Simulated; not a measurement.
System: AlGaAs₂, space group R3m (No. 160).

The given structure:
```yaml
crystal:
  lattice:
    - [2.00427, 1.15717, 6.54431]
    - [-2.00427, 1.15717, 6.54431]
    - [0.00000, -2.31433, 6.54431]
  atoms:
    - { symbol: Al, position: [0.99977, 0.99977, 0.99977] }
    - { symbol: Ga, position: [0.50013, 0.50013, 0.50013] }
    - { symbol: As, position: [0.12500, 0.12500, 0.12500] }
    - { symbol: As, position: [0.62509, 0.62509, 0.62509] }
```

Displacement pattern for amplitude 1 (x, y, z for each atom, in the order of the cell):
| atom | x | y | z |
| --- | --- | --- | --- |
| Al1 | 0.00 | 0.00 | 0.35 |
| Ga2 | 0.00 | 0.00 | −0.36 |
| As3 | 0.00 | 0.00 | 1.00 |
| As4 | 0.00 | 0.00 | −0.80 |

Computed with an electronic-structure code: a normal mode of the cell frozen into a crystal at growing amplitude, by plane-wave density functional theory with PAW datasets, free energies less that of the undisturbed cell; scalar-relativistic. Level: PBEsol, no spin polarisation.

- wave cutoff: 420 eV
- k mesh: 12×12×12
- occupations: Gaussian
- smearing width: 0.05 eV
- k shift: (0, 0, 0) (mesh steps)
- start: relaxed

What does the calculation give for the energy change against mode amplitude? The mode amplitude takes the values −0.120, −0.090, −0.060, −0.030, 0.000, 0.030, 0.060, 0.090, 0.105, 0.120 Å.

The energy rises on both sides of the starting structure, which is therefore the lowest of these points. The energy change is 151.2 meV/cell at mode amplitude −0.120 Å and 150.8 meV/cell at 0.120 Å; the lowest computed point is at mode amplitude 0.000 Å (0.0 meV/cell). The harmonic force constant k (E = k x²/2 near the start) is 21.1 eV/Å². The phonon wavenumber is 207 cm⁻¹.

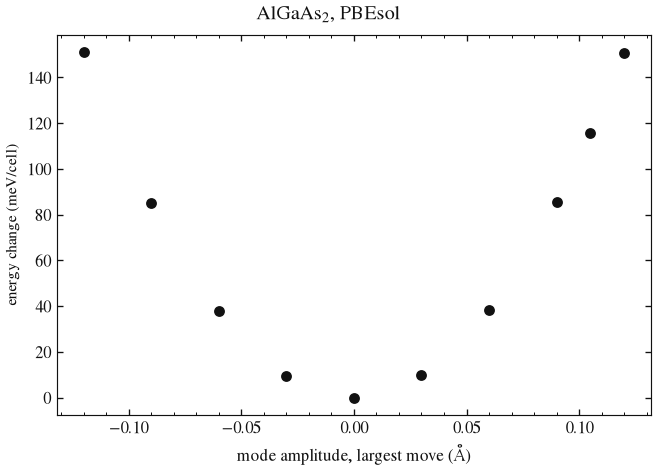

Cost: 10 of the runs behind this (PBEsol single point; inputs of 4 atoms) took 10 to 15 s of wall time each (median 11 s), on 1 to 2 threads of AMD EPYC 9R45 (Zen 5) or Intel Xeon 6975P-C (Granite Rapids). Launch command of the longest: `dft run input.yaml --threads 2 --pin off --max-ram 5120MiB --backend cpu --events-out ev --progress --plain --runs-dir out`. The hosts were shared with other jobs. The program was a development build.
